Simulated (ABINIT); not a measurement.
## Run report: HfB, geometry relaxation (part 2 of 2)

The same run, continued: HfB (Fm-3m, 2 atoms in the cell); Kohn-Sham DFT of a periodic cell, PBE, JTH PAW PBE v2.0, no spin polarisation (ABINIT 10.8.3); cutoff 517.02 eV, 10×10×10 k-mesh, fermi-dirac of 0.05 eV. The structure derives from an entry of the Crystallography Open Database.

Geometry of the input (Å; fractional positions):
```
0.0000  2.3100  2.3100
2.3100  0.0000  2.3100
2.3100  2.3100  0.0000
Hf 0.5000  0.5000  0.5000
B  0.0000  0.0000  0.0000
```

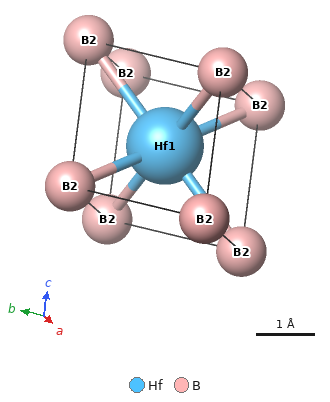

*The geometry at step 2 of the log (ball-and-stick view of the cell of the calculation, seen at an oblique angle; atoms are numbered from 1 in the order of the input).*

The program's output, continued
```
 Cartesian coordinates (xcart) [bohr]
  4.41423152494738E+00  4.41423152494739E+00  4.41423152494739E+00
  0.00000000000000E+00  0.00000000000000E+00  0.00000000000000E+00
 Reduced coordinates (xred)
  5.00000000000000E-01  5.00000000000000E-01  5.00000000000000E-01
  0.00000000000000E+00  0.00000000000000E+00  0.00000000000000E+00
 Cartesian forces (fcart) [Ha/bohr]; max,rms= 0.00000E+00 0.00000E+00 (free atoms)
 -0.00000000000000E+00 -0.00000000000000E+00 -0.00000000000000E+00
 -0.00000000000000E+00 -0.00000000000000E+00 -0.00000000000000E+00
 Gradient of E wrt nuclear positions in reduced coordinates (gred)
  0.00000000000000E+00  0.00000000000000E+00  0.00000000000000E+00
  0.00000000000000E+00  0.00000000000000E+00  0.00000000000000E+00
 Scale of Primitive Cell (acell) [bohr]
  6.24266609003547E+00  6.24266609003546E+00  6.24266609003546E+00
 Real space primitive translations (rprimd) [bohr]
  0.00000000000000E+00  4.41423152494739E+00  4.41423152494739E+00
  4.41423152494738E+00  0.00000000000000E+00  4.41423152494738E+00
  4.41423152494738E+00  4.41423152494738E+00  0.00000000000000E+00
 Unitary Cell Volume (ucvol) [Bohr^3]=  1.72026486661071E+02
 Angles (23,13,12)= [degrees]
  6.00000000000000E+01  6.00000000000000E+01  6.00000000000000E+01
 Lengths [Bohr]
  6.24266609003547E+00  6.24266609003546E+00  6.24266609003546E+00
 Stress tensor in cartesian coordinates (strten) [Ha/bohr^3]
 -7.50217864637789E-04  0.00000000000000E+00  0.00000000000000E+00
  0.00000000000000E+00 -7.50217864637907E-04  0.00000000000000E+00
  0.00000000000000E+00  0.00000000000000E+00 -7.50217864637921E-04
 Total energy (etotal) [Ha]= -5.29207002132907E+01

 Difference of energy with previous step (new-old):
           Absolute (Ha)=-5.07633E-03
           Relative     =-9.59280E-05

--- Iteration: ( 3/60) Internal Cycle: (1/1)
--------------------------------------------------------------------------------

---SELF-CONSISTENT-FIELD CONVERGENCE--------------------------------------------

--- !BeginCycle
iteration_state: {dtset: 1, itime: 3, icycle: 1, }
solver: {iscf: 17, nstep: 100, nline: 4, wfoptalg: 10, }
tolerances: {tolvrs: 1.00E-09, }
...

     iter   Etot(hartree)      deltaE(h)  residm     nres2
 ETOT  1  -52.921761030118    -5.292E+01 3.332E-04 6.654E-02
 ETOT  2  -52.921694807358     6.622E-05 1.521E-05 1.998E-03
 ETOT  3  -52.921693482498     1.325E-06 5.205E-06 3.022E-04
 ETOT  4  -52.921693181008     3.015E-07 5.915E-06 5.007E-06
 ETOT  5  -52.921693192163    -1.115E-08 2.990E-06 3.382E-07
 ETOT  6  -52.921693192489    -3.255E-10 3.849E-06 1.206E-08
 ETOT  7  -52.921693192516    -2.693E-11 1.684E-06 1.279E-09
 ETOT  8  -52.921693192515     8.455E-13 2.122E-06 4.479E-11

 At SCF step    8       nres2   =  4.48E-11 < tolvrs=  1.00E-09 =>converged.

 Cartesian components of stress tensor (hartree/bohr^3)
  sigma(1 1)= -6.82845397E-04  sigma(3 2)=  0.00000000E+00
  sigma(2 2)= -6.82845397E-04  sigma(3 1)=  0.00000000E+00
  sigma(3 3)= -6.82845397E-04  sigma(2 1)=  0.00000000E+00

--- !ResultsGS
iteration_state: {dtset: 1, itime: 3, icycle: 1, }
comment   : Summary of ground state results
lattice_vectors:
- [  0.0000000,   4.4260761,   4.4260761, ]
- [  4.4260761,   0.0000000,   4.4260761, ]
- [  4.4260761,   4.4260761,   0.0000000, ]
lattice_lengths: [   6.25942,    6.25942,    6.25942, ]
lattice_angles: [ 60.000,  60.000,  60.000, ] # degrees, (23, 13, 12)
lattice_volume:   1.7341499E+02
convergence: {deltae:  8.455E-13, res2:  4.479E-11, residm:  2.122E-06, diffor: null, }
etotal    :  -5.29216932E+01
entropy   :   0.00000000E+00
fermie    :  -2.25523911E-02
cartesian_stress_tensor: # hartree/bohr^3
- [ -6.82845397E-04,   0.00000000E+00,   0.00000000E+00, ]
- [  0.00000000E+00,  -6.82845397E-04,   0.00000000E+00, ]
- [  0.00000000E+00,   0.00000000E+00,  -6.82845397E-04, ]
pressure_GPa:   2.0090E+01
xred      :
- [  5.0000E-01,   5.0000E-01,   5.0000E-01, Hf]
- [  0.0000E+00,   0.0000E+00,   0.0000E+00,  B]
cartesian_forces: # hartree/bohr
- [ -0.00000000E+00,  -0.00000000E+00,  -0.00000000E+00, ]
- [ -0.00000000E+00,  -0.00000000E+00,  -0.00000000E+00, ]
force_length_stats: {min:   0.00000000E+00, max:   0.00000000E+00, mean:   0.00000000E+00, }
...

 Integrated electronic density in atomic spheres:
 ------------------------------------------------
 Atom  Sphere_radius  Integrated_density
    1        2.41119          9.70098298
    2        1.70617          1.80975100

---OUTPUT-----------------------------------------------------------------------

 Cartesian coordinates (xcart) [bohr]
  4.42607613336746E+00  4.42607613336746E+00  4.42607613336746E+00
  0.00000000000000E+00  0.00000000000000E+00  0.00000000000000E+00
 Reduced coordinates (xred)
  5.00000000000000E-01  5.00000000000000E-01  5.00000000000000E-01
  0.00000000000000E+00  0.00000000000000E+00  0.00000000000000E+00
 Cartesian forces (fcart) [Ha/bohr]; max,rms= 0.00000E+00 0.00000E+00 (free atoms)
 -0.00000000000000E+00 -0.00000000000000E+00 -0.00000000000000E+00
 -0.00000000000000E+00 -0.00000000000000E+00 -0.00000000000000E+00
 Gradient of E wrt nuclear positions in reduced coordinates (gred)
  0.00000000000000E+00  0.00000000000000E+00  0.00000000000000E+00
  0.00000000000000E+00  0.00000000000000E+00  0.00000000000000E+00
 Scale of Primitive Cell (acell) [bohr]
  6.25941689590413E+00  6.25941689590413E+00  6.25941689590413E+00
 Real space primitive translations (rprimd) [bohr]
  0.00000000000000E+00  4.42607613336746E+00  4.42607613336746E+00
  4.42607613336746E+00  0.00000000000000E+00  4.42607613336746E+00
  4.42607613336746E+00  4.42607613336746E+00  0.00000000000000E+00
 Unitary Cell Volume (ucvol) [Bohr^3]=  1.73414990182575E+02
 Angles (23,13,12)= [degrees]
  6.00000000000000E+01  6.00000000000000E+01  6.00000000000000E+01
 Lengths [Bohr]
  6.25941689590413E+00  6.25941689590413E+00  6.25941689590413E+00
 Stress tensor in cartesian coordinates (strten) [Ha/bohr^3]
 -6.82845396862738E-04  0.00000000000000E+00  0.00000000000000E+00
  0.00000000000000E+00 -6.82845396862794E-04  0.00000000000000E+00
  0.00000000000000E+00  0.00000000000000E+00 -6.82845396862815E-04
 Total energy (etotal) [Ha]= -5.29216931925147E+01

 Difference of energy with previous step (new-old):
           Absolute (Ha)=-9.92979E-04
           Relative     =-1.87634E-05

--- Iteration: ( 4/60) Internal Cycle: (1/1)
--------------------------------------------------------------------------------

---SELF-CONSISTENT-FIELD CONVERGENCE--------------------------------------------

--- !BeginCycle
iteration_state: {dtset: 1, itime: 4, icycle: 1, }
solver: {iscf: 17, nstep: 100, nline: 4, wfoptalg: 10, }
tolerances: {tolvrs: 1.00E-09, }
...

     iter   Etot(hartree)      deltaE(h)  residm     nres2
 ETOT  1  -52.921736775710    -5.292E+01 8.774E-06 1.389E-04
 ETOT  2  -52.921736636949     1.388E-07 1.212E-06 4.152E-06
 ETOT  3  -52.921736634157     2.792E-09 1.104E-06 6.248E-07
 ETOT  4  -52.921736633507     6.498E-10 1.266E-06 1.125E-08
 ETOT  5  -52.921736633545    -3.784E-11 1.058E-06 6.907E-10

 At SCF step    5       nres2   =  6.91E-10 < tolvrs=  1.00E-09 =>converged.

 Cartesian components of stress tensor (hartree/bohr^3)
  sigma(1 1)= -6.79837483E-04  sigma(3 2)=  0.00000000E+00
  sigma(2 2)= -6.79837483E-04  sigma(3 1)=  0.00000000E+00
  sigma(3 3)= -6.79837483E-04  sigma(2 1)=  0.00000000E+00

--- !ResultsGS
iteration_state: {dtset: 1, itime: 4, icycle: 1, }
comment   : Summary of ground state results
lattice_vectors:
- [  0.0000000,   4.4266185,   4.4266185, ]
- [  4.4266185,   0.0000000,   4.4266185, ]
- [  4.4266185,   4.4266185,   0.0000000, ]
lattice_lengths: [   6.26018,    6.26018,    6.26018, ]
lattice_angles: [ 60.000,  60.000,  60.000, ] # degrees, (23, 13, 12)
lattice_volume:   1.7347875E+02
convergence: {deltae: -3.784E-11, res2:  6.907E-10, residm:  1.058E-06, diffor: null, }
etotal    :  -5.29217366E+01
entropy   :   0.00000000E+00
fermie    :  -2.25635287E-02
cartesian_stress_tensor: # hartree/bohr^3
- [ -6.79837483E-04,   0.00000000E+00,   0.00000000E+00, ]
- [  0.00000000E+00,  -6.79837483E-04,   0.00000000E+00, ]
- [  0.00000000E+00,   0.00000000E+00,  -6.79837483E-04, ]
pressure_GPa:   2.0002E+01
xred      :
- [  5.0000E-01,   5.0000E-01,   5.0000E-01, Hf]
- [  0.0000E+00,   0.0000E+00,   0.0000E+00,  B]
cartesian_forces: # hartree/bohr
- [ -0.00000000E+00,  -0.00000000E+00,  -0.00000000E+00, ]
- [ -0.00000000E+00,  -0.00000000E+00,  -0.00000000E+00, ]
force_length_stats: {min:   0.00000000E+00, max:   0.00000000E+00, mean:   0.00000000E+00, }
...

 Integrated electronic density in atomic spheres:
 ------------------------------------------------
 Atom  Sphere_radius  Integrated_density
    1        2.41119          9.70120696
    2        1.70617          1.80992569

---OUTPUT-----------------------------------------------------------------------

 Cartesian coordinates (xcart) [bohr]
  4.42661850403313E+00  4.42661850403314E+00  4.42661850403314E+00
  0.00000000000000E+00  0.00000000000000E+00  0.00000000000000E+00
 Reduced coordinates (xred)
  5.00000000000000E-01  5.00000000000000E-01  5.00000000000000E-01
  0.00000000000000E+00  0.00000000000000E+00  0.00000000000000E+00
 Cartesian forces (fcart) [Ha/bohr]; max,rms= 0.00000E+00 0.00000E+00 (free atoms)
 -0.00000000000000E+00 -0.00000000000000E+00 -0.00000000000000E+00
 -0.00000000000000E+00 -0.00000000000000E+00 -0.00000000000000E+00
 Gradient of E wrt nuclear positions in reduced coordinates (gred)
  0.00000000000000E+00  0.00000000000000E+00  0.00000000000000E+00
  0.00000000000000E+00  0.00000000000000E+00  0.00000000000000E+00
 Scale of Primitive Cell (acell) [bohr]
  6.26018392385536E+00  6.26018392385536E+00  6.26018392385536E+00
 Real space primitive translations (rprimd) [bohr]
  0.00000000000000E+00  4.42661850403314E+00  4.42661850403314E+00
  4.42661850403313E+00  0.00000000000000E+00  4.42661850403313E+00
  4.42661850403313E+00  4.42661850403313E+00  0.00000000000000E+00
 Unitary Cell Volume (ucvol) [Bohr^3]=  1.73478748730876E+02
 Angles (23,13,12)= [degrees]
  6.00000000000000E+01  6.00000000000000E+01  6.00000000000000E+01
 Lengths [Bohr]
  6.26018392385536E+00  6.26018392385536E+00  6.26018392385536E+00
 Stress tensor in cartesian coordinates (strten) [Ha/bohr^3]
 -6.79837482789797E-04  0.00000000000000E+00  0.00000000000000E+00
  0.00000000000000E+00 -6.79837482789818E-04  0.00000000000000E+00
  0.00000000000000E+00  0.00000000000000E+00 -6.79837482789811E-04
 Total energy (etotal) [Ha]= -5.29217366335451E+01

 Difference of energy with previous step (new-old):
           Absolute (Ha)=-4.34410E-05
           Relative     =-8.20855E-07

 At Broyd/MD step   4, gradients are converged :
  max grad (force/stress) = 5.1283E-06 < tolmxf= 2.0000E-04 ha/bohr (free atoms)

================================================================================

 ----iterations are completed or convergence reached----

 Mean square residual over all n,k,spin=   21.138E-10; max=  10.580E-07
 reduced coordinates (array xred) for    2 atoms
       0.500000000000      0.500000000000      0.500000000000
       0.000000000000      0.000000000000      0.000000000000
 rms dE/dt=  0.0000E+00; max dE/dt=  0.0000E+00; dE/dt below (all hartree)
    1       0.000000000000      0.000000000000      0.000000000000
    2       0.000000000000      0.000000000000      0.000000000000

 cartesian coordinates (angstrom) at end:
    1      2.34246563210671     2.34246563210671     2.34246563210671
    2      0.00000000000000     0.00000000000000     0.00000000000000

 cartesian forces (hartree/bohr) at end:
    1     -0.00000000000000    -0.00000000000000    -0.00000000000000
    2     -0.00000000000000    -0.00000000000000    -0.00000000000000
 frms,max,avg= 0.0000000E+00 0.0000000E+00   0.000E+00  0.000E+00  0.000E+00 h/b

 cartesian forces (eV/Angstrom) at end:
    1     -0.00000000000000    -0.00000000000000    -0.00000000000000
    2     -0.00000000000000    -0.00000000000000    -0.00000000000000
 frms,max,avg= 0.0000000E+00 0.0000000E+00   0.000E+00  0.000E+00  0.000E+00 e/A
 length scales=  6.260183923855  6.260183923855  6.260183923855 bohr
              =  3.312746666318  3.312746666318  3.312746666318 angstroms
 Fermi (or HOMO) energy (eV) =  -0.61398   Average Vxc (eV)= -12.20370
 Eigenvalues (   eV  ) for nkpt=  47  k points:
 kpt#   1, nband= 12, wtk=  0.00100, kpt=  0.0000  0.0000  0.0000 (reduced coord)
 -60.57674  -29.08852  -29.08852  -29.08852  -10.03008    1.57345    1.57345    1.57345
   3.24643    3.24643    3.24643    3.49084
 prteigrs : prtvol=0 or 1, do not print more k-points.

--- !EnergyTerms
iteration_state     : {dtset: 1, itime: 4, icycle: 1, }
comment             : Components of total free energy in Hartree
kinetic             :  7.15136194682169E+00
hartree             :  5.99042533830399E+00
xc                  : -1.02225182372434E+01
Ewald energy        : -4.40485589811846E+01
psp_core            :  8.38925591505042E+00
local_psp           : -4.31498776542880E-01
PAW spherical_terms : -1.97497258887476E+01
internal            : -5.29212586835424E+01
'-kT*entropy'       : -4.78659443223964E-04
total_energy        : -5.29217373429856E+01
total_energy_eV     : -1.44007383564834E+03
...

--- !EnergyTermsDC
iteration_state     : {dtset: 1, itime: 4, icycle: 1, }
comment             : '"Double-counting" decomposition of free energy'
band_energy         : -1.17989514088495E+01
Ewald energy        : -4.40485589811846E+01
psp_core            :  8.38925591505042E+00
xc_dc               : -1.07953486255350E+01
PAW spherical_terms :  5.33234512641680E+00
internal            : -5.29212579741019E+01
'-kT*entropy'       : -4.78659443223964E-04
total_energy_dc     : -5.29217366335451E+01
total_energy_dc_eV  : -1.44007381634348E+03
...

--- !EnergyTermsWithPAWCore
iteration_state     : {dtset: 1, itime: 4, icycle: 1, }
comment             : 'Components of total free energy, including PAW core contributions'
Total energy        : -1.51033601459659E+04
Total energy DC     : -1.51033601452565E+04
Total energy (eV)   : -4.10983366544034E+05
Total energy DC (eV): -4.10983366524729E+05
...

 Cartesian components of stress tensor (hartree/bohr^3)
  sigma(1 1)= -6.79837483E-04  sigma(3 2)=  0.00000000E+00
  sigma(2 2)= -6.79837483E-04  sigma(3 1)=  0.00000000E+00
  sigma(3 3)= -6.79837483E-04  sigma(2 1)=  0.00000000E+00

-Cartesian components of stress tensor (GPa)         [Pressure=  2.0002E+01 GPa]
- sigma(1 1)= -2.00015093E+01  sigma(3 2)=  0.00000000E+00
- sigma(2 2)= -2.00015093E+01  sigma(3 1)=  0.00000000E+00
- sigma(3 3)= -2.00015093E+01  sigma(2 1)=  0.00000000E+00

== END DATASET(S) ==============================================================
================================================================================

 -outvars: echo values of variables after computation  --------
            acell      6.2601839239E+00  6.2601839239E+00  6.2601839239E+00 Bohr
           etotal     -5.2921736634E+01
            fcart     -0.0000000000E+00 -0.0000000000E+00 -0.0000000000E+00
                      -0.0000000000E+00 -0.0000000000E+00 -0.0000000000E+00
            rprim      0.0000000000E+00  7.0710678119E-01  7.0710678119E-01
                       7.0710678119E-01  0.0000000000E+00  7.0710678119E-01
                       7.0710678119E-01  7.0710678119E-01  0.0000000000E+00
           strten     -6.7983748279E-04 -6.7983748279E-04 -6.7983748279E-04
                       0.0000000000E+00  0.0000000000E+00  0.0000000000E+00
           xangst      2.3424656321E+00  2.3424656321E+00  2.3424656321E+00
                       0.0000000000E+00  0.0000000000E+00  0.0000000000E+00
             xred      5.0000000000E-01  5.0000000000E-01  5.0000000000E-01
                       0.0000000000E+00  0.0000000000E+00  0.0000000000E+00
 Calculation completed.
```

Trajectory as extended XYZ (Å, eV, eV/Å), 4 frames, from step=0 to step=3
```
2
Lattice="0.0000 2.3100 2.3100 2.3100 0.0000 2.3100 2.3100 2.3100 0.0000" Properties=species:S:1:pos:R:3:forces:R:3 step=0 energy=-1439.90748
Hf    2.3100    2.3100    2.3100    0.0000   0.0000   0.0000
B     0.0000    0.0000    0.0000    0.0000   0.0000   0.0000
2
Lattice="0.0000 2.3359 2.3359 2.3359 0.0000 2.3359 2.3359 2.3359 0.0000" Properties=species:S:1:pos:R:3:forces:R:3 step=1 energy=-1440.04561
Hf    2.3359    2.3359    2.3359    0.0000   0.0000   0.0000
B     0.0000    0.0000    0.0000    0.0000   0.0000   0.0000
2
Lattice="0.0000 2.3422 2.3422 2.3422 0.0000 2.3422 2.3422 2.3422 0.0000" Properties=species:S:1:pos:R:3:forces:R:3 step=2 energy=-1440.07263
Hf    2.3422    2.3422    2.3422    0.0000   0.0000   0.0000
B     0.0000    0.0000    0.0000    0.0000   0.0000   0.0000
2
Lattice="0.0000 2.3425 2.3425 2.3425 0.0000 2.3425 2.3425 2.3425 0.0000" Properties=species:S:1:pos:R:3:forces:R:3 step=3 energy=-1440.07382
Hf    2.3425    2.3425    2.3425    0.0000   0.0000   0.0000
B     0.0000    0.0000    0.0000    0.0000   0.0000   0.0000
```

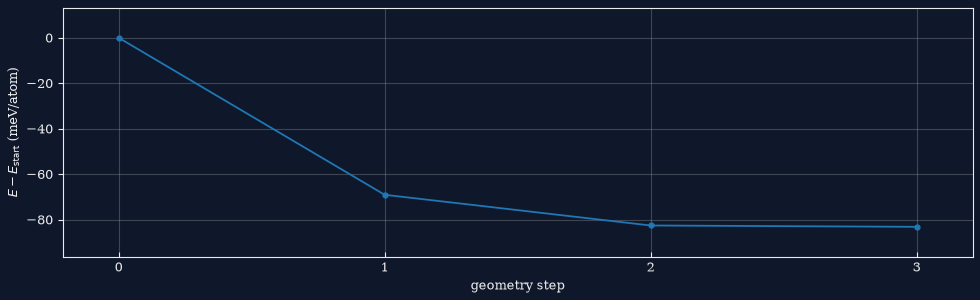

*Progress of the relaxation, step by step (steps are counted from 0).*

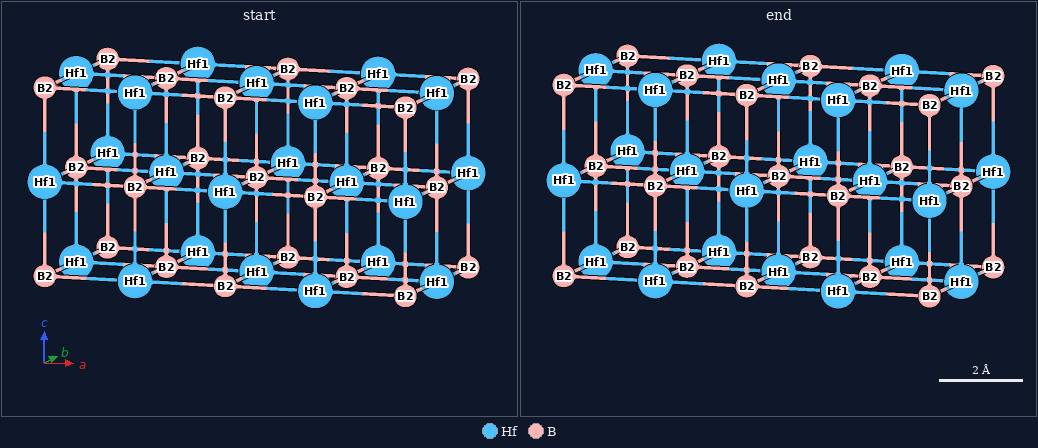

*Before (left) and after (right) the relaxation, at one scale (ball-and-stick view of the cell 4 times as large as that of the calculation, set on its symmetry axes, repeated 2 × 1 × 1, seen slightly off an axis).*

After 3 geometry steps the energy has fallen by 83.2 meV per atom. All forces vanish by symmetry, so only the cell relaxes. No atom moves by more than 0.005 Å relative to the cell. Cell: a = b = c 4.620 → 4.685 Å (+1.4 %). Volume +4.3 %. Distances before and after: Hf1–B2 2.310 → 2.342 Å. The space group stays Fm-3m (No. 225). (Atoms are counted from 1 in the order of the input.)

Summary

- outcome: converged
- space group (tolerance 0.01 Å): Fm-3m (225)
- electrons treated: 15
- free energy: −1440.0738 eV
- Fermi energy: −0.614 eV
- gap on the k-point mesh: none (metallic)
- pressure: 20.00 GPa
- final volume: 25.71 Å³
- largest force (length of the vector) at the end: under 0.001 eV/Å
- final cell: a = 3.313 Å, b = 3.313 Å, c = 3.313 Å, α = 60.00°, β = 60.00°, γ = 60.00°
- wall time: 56 s
- peak memory: 0.12 GiB

Remarks

Spin–orbit coupling is left out, which matters for Hf. The cell is under a pressure of 20 GPa at this level, so it is not at its volume of zero pressure.

Hardware used: one thread of Arm Neoverse V1. The host was shared with other jobs.
